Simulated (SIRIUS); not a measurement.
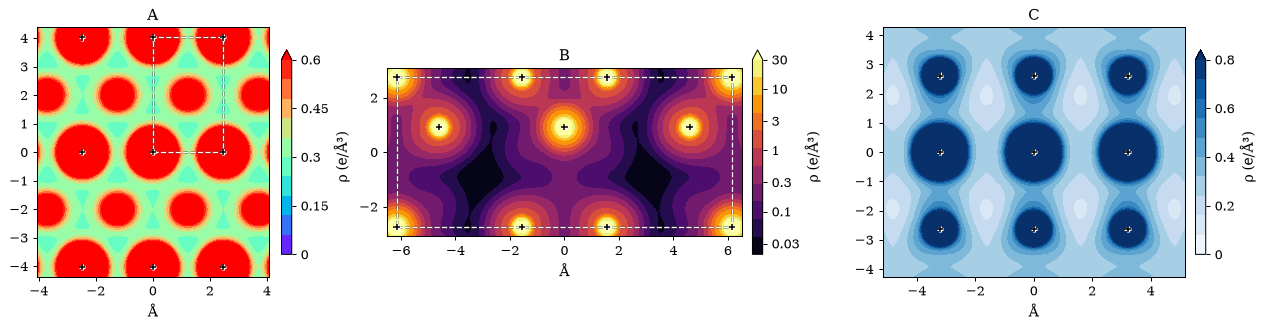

The electron density of 3 systems, each on a plane through atoms (crosses mark nuclei in the plane).

Computed with Kohn-Sham DFT of a periodic cell, PBEsol, all-electron FP-LAPW in SIRIUS.

System 1: MoS₂, the (110) plane of the conventional cell. Space group P6₃/mmc; not relaxed (largest force 0.3 eV/Å).

```cif
data_structure
_symmetry_space_group_name_H-M 'P 1'
_symmetry_Int_Tables_number 1
_cell_length_a 3.1690
_cell_length_b 3.1690
_cell_length_c 12.3240
_cell_angle_alpha 90.000
_cell_angle_beta 90.000
_cell_angle_gamma 120.000
_cell_volume 107.18
loop_
_atom_site_label
_atom_site_type_symbol
_atom_site_fract_x
_atom_site_fract_y
_atom_site_fract_z
_atom_site_occupancy
Mo1 Mo 0.66667 0.33333 0.75000 1
Mo2 Mo 0.33333 0.66667 0.25000 1
S1 S 0.66667 0.33333 0.37700 1
S2 S 0.33333 0.66667 0.87700 1
S3 S 0.66667 0.33333 0.12300 1
S4 S 0.33333 0.66667 0.62300 1
```

System 2: Si₂W, the (100) plane of the conventional cell. Space group I4/mmm.

System 3: Co, the (100) plane of the conventional cell. Space group P6₃/mmc; a cell that goes back to a database of computed crystals (as listed there, or changed since), not necessarily the ambient phase; spin-polarised.

### Match each panel to its system.

Panel A is system 3, Co: the plane holds Co. Co–Co (2.47 Å): ρ at the midpoint is about 0.35 e/Å³. Panel B is system 1, MoS₂: the plane holds Mo and S. Mo–S (2.41 Å): ρ is about 0.6 e/Å³ halfway. Panel C is system 2, Si₂W: the plane holds W and Si. Si–W (2.62 Å): ρ at the midpoint is about 0.42 e/Å³.

Timing: 3 timed runs behind this (PBEsol single point; inputs of 2 to 6 atoms) took 2.3 to 7.6 min of wall time each, on one thread of various AMD EPYC and Intel Xeon processors. The hosts were shared, so the times are rough.
